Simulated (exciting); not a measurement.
## LaMg: 7 runs along one coordinate

System: LaMg (Pm-3m, 2 atoms in the cell).
Method: Kohn-Sham DFT of a periodic cell, PBEsol, all-electron LAPW+lo, shipped species files, no spin polarisation (exciting sodium).

The 7 runs differ only in the geometry, by an even scaling of the cell at fixed fractional positions. The structure derives from an entry of the Crystallography Open Database.

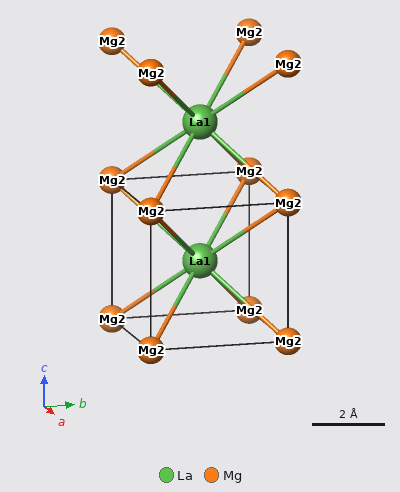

Figure 1. The structure of run 4 (ball-and-stick view of the cell of the calculation, repeated 1 × 1 × 2, seen slightly off an axis; atoms are numbered from 1 in the order of the input). An atom can appear more than once, as a periodic image.

### Input of run 4
```
<input>
  <title>LaMg</title>
  <structure speciespath="./" tshift="false">
    <crystal scale="1">
      <basevect>7.492764084141 0.000000000000 0.000000000000</basevect>
      <basevect>0.000000000000 7.492764084141 0.000000000000</basevect>
      <basevect>0.000000000000 0.000000000000 7.492764084141</basevect>
    </crystal>
    <species speciesfile="La.xml" rmt="2.3">
      <atom coord="0.500000000000 0.500000000000 0.500000000000"/>
    </species>
    <species speciesfile="Mg.xml" rmt="2">
      <atom coord="0.000000000000 0.000000000000 0.000000000000"/>
    </species>
  </structure>
  <groundstate do="fromscratch" ngridk="7 7 7" rgkmax="8.3" gmaxvr="14" lmaxapw="10" lmaxmat="10" lmaxvr="8" xctype="GGA_PBE_SOL" stype="Fermi Dirac" swidth="0.00183747" nempty="16" ValenceRelativity="iora*" epsengy="1e-05" epspot="1e-05" maxscl="60" tforce="true" outputlevel="normal"/>
</input>
```

Command:
```bash
OMP_NUM_THREADS=1 exciting_smp
```

Lattice vectors (Å) and fractional positions of run 4:
```
   3.965000    0.000000    0.000000
   0.000000    3.965000    0.000000
   0.000000    0.000000    3.965000
La  0.500000  0.500000  0.500000
Mg  0.000000  0.000000  0.000000
```

Run 2 has the same physical settings and fractional positions; its lattice vectors (Å) are:
```
   3.911412    0.000000    0.000000
   0.000000    3.911412    0.000000
   0.000000    0.000000    3.911412
```

### Results, with one run withheld

```tsv
run	volume per atom (Å³)	free energy per atom, from the lowest run given (meV)
1	29.297	1.55
2	29.921	?
3	30.544	0.00
4	31.167	3.44
5	31.791	9.40
6	32.414	17.70
7	33.037	28.34
```

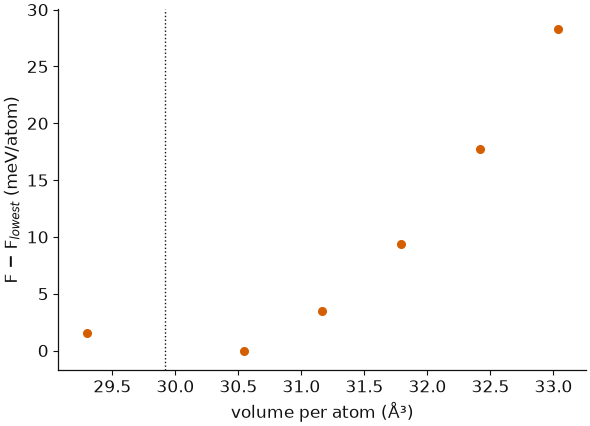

Figure 2. Free energy per atom of the runs given; the dotted line marks run 2.

Estimate the energy of run 2 from the others.

A cubic polynomial in V^(−2/3) (the Birch–Murnaghan form), fitted to the 6 runs given, misses them by at most 0.03 meV per atom. With x = V^(−2/3) − 0.10061 Å⁻², it reads F = 4.7852 − 4039.8 x + 7.5538e+05 x² − 6.9351e+06 x³ (meV per atom). At run 2 it gives −0.66 meV per atom, and the run itself gives −0.79. The fit has its minimum at 30.080 Å³ per atom, where V d²F/dV² gives 35.3 GPa: the bulk modulus at this level, since symmetry fixes the shape and the positions.

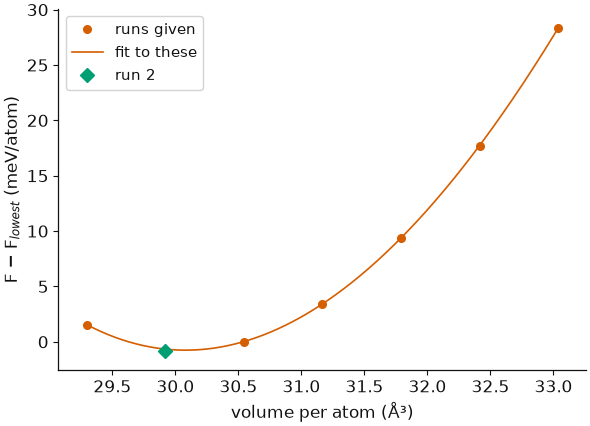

Figure 3. The fit and the withheld run.

### Some lines of the output (run 2)
```
[...]
 DOS at Fermi energy (states/Ha/cell)       :        92.33345821
 Absolute change in total energy   (target) :  0.164799E-03  ( 0.100000E-04)
 Total energy                               :     -8694.30408617
 Fermi energy                               :         0.25856265
 DOS at Fermi energy (states/Ha/cell)       :        92.33352206
 Absolute change in total energy   (target) :  0.526942E-04  ( 0.100000E-04)
 Total energy                               :     -8694.30409196
 DOS at Fermi energy (states/Ha/cell)       :        92.33346080
 Absolute change in total energy   (target) :  0.578289E-05  ( 0.100000E-04)
 Total energy                               :     -8694.30409044
 DOS at Fermi energy (states/Ha/cell)       :        92.33347169
 Absolute change in total energy   (target) :  0.151623E-05  ( 0.100000E-04)
 Total energy                               :     -8694.30409111
 DOS at Fermi energy (states/Ha/cell)       :        92.33346980
```

Wall-clock times with 2 atoms in the input: PBEsol equation of state (6 runs), 59 to 79 s each; PBEsol single point, 71 s. They ran on one thread of Intel Xeon 6975P-C (Granite Rapids). The times give a sense of scale, and aren't a controlled comparison. The hosts were shared, so the times are rough.
